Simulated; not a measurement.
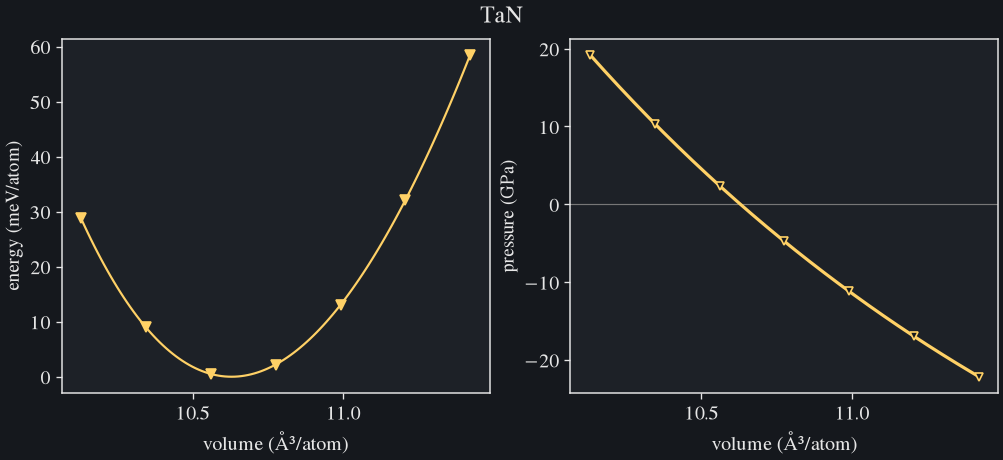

The plot gives the computed energy and pressure against volume for TaN, space group P-6m2 (No. 187).

Cell as given: a = 2.938 Å, b = 2.938 Å, c = 2.883 Å, α = 90.00°, β = 90.00°, γ = 120.00°; 2 atoms.

Method: all-electron LAPW DFT, no spin polarisation; energies at scaled volumes of the given cell, shape and fractions fixed, counted from the fit's minimum, third-order Birch-Murnaghan fit. Level: PBEsol.

k mesh 10×10×9; occupations Fermi–Dirac; smearing width 0.05 eV; potentials all electron LAPW, scalar relativistic; program settings basis error eV/atom 0.001.

### How stiff is the solid, and where is its volume at rest?

A third-order Birch–Murnaghan fit gives V0 = 10.63 Å³/atom, B0 = 360 GPa and B′ = 4.3.

### How does the pressure vary with volume?

It falls from 19.24 GPa at volume 10.13 Å³/atom to −22.17 GPa at 11.42 Å³/atom, and changes sign near 10.63 Å³/atom.

Caveats: the atomic fractions, and in a volume scan the shape, are frozen while scaling, which makes layered, chain and framework solids too stiff.

Run time: the PBEsol equation of state behind this (2 atoms in its input) needed 3.5 min of wall time on one thread of AMD EPYC 7R13 (Zen 3). The host was shared, and the program was a development build.
